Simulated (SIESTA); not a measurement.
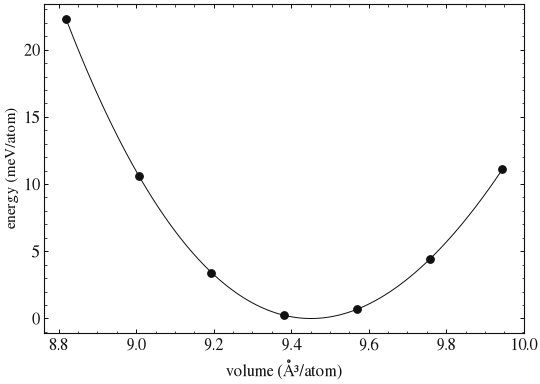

The picture above shows the energy against volume.

How it was computed, with SIESTA 5.4.2: DFT in numerical atomic orbitals with pseudopotentials, no spin polarisation; energies at scaled volumes of the given cell, shape and fractions fixed, counted from the fit's minimum, third-order Birch-Murnaghan fit. Level: PBEsol with D3(BJ).

Question: For which of these solids was it computed?
A. MgO₂, Pa-3 (No. 205)
B. CaSi₂, R-3m (No. 166)
C. Te₂Mo, P2_1/m (No. 11)

Answer: A, MgO₂: energy from 0.25 meV/atom to 22.28 meV/atom, V0 9.451 Å³/atom, B0 150 GPa. The others give: Te₂Mo, energy from 0.03 meV/atom to 49.72 meV/atom, V0 24.81 Å³/atom, B0 113 GPa; CaSi₂, energy from 0.24 meV/atom to 51.12 meV/atom, V0 21.4 Å³/atom, B0 73.6 GPa.

For CaSi₂, limits of the calculation: mulliken charges of long orbitals; the atomic fractions, and in a volume scan the shape, are frozen while scaling, which makes layered, chain and framework solids too stiff.

For MgO₂, limits of the calculation: mulliken charges of long orbitals; the atomic fractions, and in a volume scan the shape, are frozen while scaling, which makes layered, chain and framework solids too stiff.

For Te₂Mo, limits of the calculation: the atomic fractions, and in a volume scan the shape, are frozen while scaling, which makes layered, chain and framework solids too stiff.

Timing: 3 timed runs behind this (PBEsol+D3(BJ) equation of state; inputs of 3 to 12 atoms) took 20 to 30 min of wall time each, on one thread of various AMD EPYC and Intel Xeon processors. The hosts were shared with other jobs.
